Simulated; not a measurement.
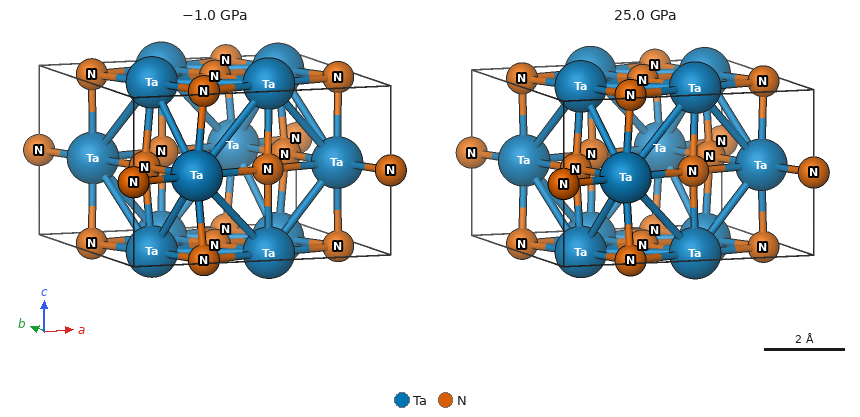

A crystal of Ta$_{4}$N$_{5}$ (set up in I4/m), relaxed (cell and atoms) at several target pressures. The picture shows the first and the last member. A ball-and-stick model of the conventional cell (2 times the calculation's cell), seen slightly off an axis. Lengths and directions refer to the drawn axes.

Computed with an electronic-structure code: DFT PBE, scalar-relativistic, plane waves, PAW. Settings: plane-wave cutoff 420 eV; k-point mesh 10 × 10 × 10; occupations gaussian; smearing width 0.1 eV; no spin polarisation; cell and atoms relaxed; force threshold 0.008 eV/Å.

```json
{"pressure (GPa)": "−1.0", "volume (Å³/atom)": "11.353", "a (Å)": "6.901", "c (Å)": "4.292"}
{"pressure (GPa)": "0.0", "volume (Å³/atom)": "11.313", "a (Å)": "6.892", "c (Å)": "4.287"}
{"pressure (GPa)": "1.0", "volume (Å³/atom)": "11.274", "a (Å)": "6.883", "c (Å)": "4.283"}
{"pressure (GPa)": "4.0", "volume (Å³/atom)": "?", "a (Å)": "?", "c (Å)": "?"}
{"pressure (GPa)": "12.0", "volume (Å³/atom)": "10.889", "a (Å)": "6.797", "c (Å)": "4.243"}
{"pressure (GPa)": "25.0", "volume (Å³/atom)": "10.507", "a (Å)": "6.709", "c (Å)": "4.201"}
```

**One row is withheld. What does the calculation give there?**

Murnaghan's form V = V₀(1 + B′P/B₀)^(−1/B′), with V₀ = 11.313 Å³ from the row at zero pressure, fits the other rows with B₀ = 290 GPa and B′ = 4.03 (largest miss 0.001 Å³). At 4.0 GPa it gives 11.313 × (1 + 4.03 × 4.0/290)^(−1/4.03) = 11.162 Å³ per atom. The calculation gives 11.162 Å³/atom (a = 6.858 Å, c = 4.271 Å). The estimate is right to the digits shown. From the first member to the last: Ta–Ta 3.319 → 3.199 Å, Ta–Ta 3.180 → 3.087 Å, N–Ta 2.212 → 2.142 Å.

The whole series:

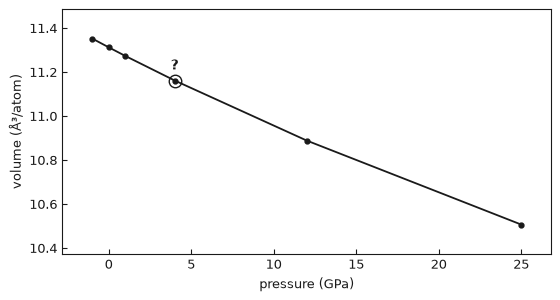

Run times: 6 of the runs behind this (inputs of 9 atoms) took 1.8 to 3.4 min of wall time each (median 2 min), on 2 threads of Intel Xeon Platinum 8259CL (Skylake/Cascade Lake). Of these: PBE cell relaxation, 3.4 min. Launch command: `dft run input.yaml --threads 2 --pin off --max-ram 5120MiB --backend cpu --events-out ev --progress --plain --runs-dir out`. The hosts were shared, and the program was a development build.
